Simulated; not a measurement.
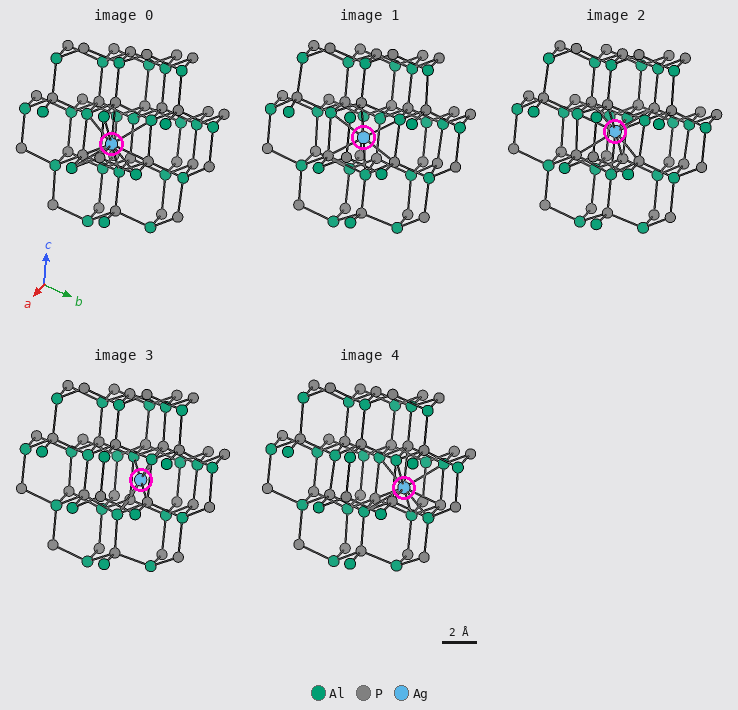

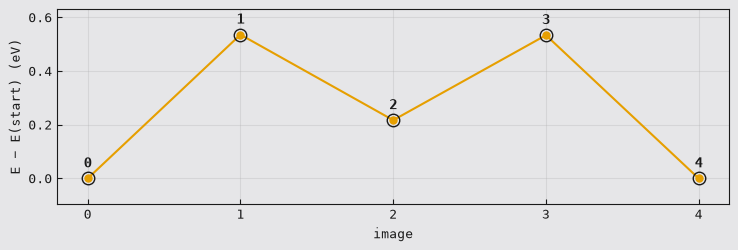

NEB run on a defect cell of composition Al16AgP16 (cell charge +1) (33 atoms in the cell). Images are numbered from 0 (start) to 4 (end). The picture is a ball-and-stick view of the atoms within 6.1 Å of the middle of the path, seen slightly off an axis. The moving atom is ringed, with any periodic copies. Bonds to atoms that aren't drawn are left out.

Computed with an electronic-structure code, DFT PBEsol, scalar-relativistic, plane waves, PAW. Set-up: plane-wave cutoff 420 eV; k-point mesh 2 × 2 × 2; Gaussian smearing 0.02 eV; 3 movable images; climbing image.

What happens along the path, and what is the barrier?

The two ends have the same energy, and the highest point, image 1, lies 0.54 eV above the start. The profile has 2 maxima (images 1, 3) with a dip at image 2 (+0.22 eV), so the process runs in steps. The path has more than one stage, and so few images may leave a stage unresolved. The Ag atom travels furthest, 3.87 Å from end to end, along [−1 1 0], on a path that bends up to 1.35 Å away from the straight line. At the highest image its nearest neighbour (P) is 2.41 Å away, against 2.48 Å at the start, and the surrounding atoms stand up to 0.23 Å off the mean of their end positions. The band converged in 12 iterations. The largest component of the band force went from 73 to 0.047 eV/Å. The climbing image converged on the top of the path. Its curvatures weren't checked.

Limits of the set-up: the cell is charged, on a uniform background, and energies carry no finite-size correction.

A run of the PBEsol path search behind this (33 atoms in its input) took 6.6 min of wall time on 4 threads of Arm Neoverse V2, with a peak memory of 2.5 GiB. Command: `dft run input.yaml --threads 4 --pin off --max-ram 8192MiB --backend cpu --events-out ev --progress --plain --runs-dir out`. The host was shared with other jobs. The program was a development build.
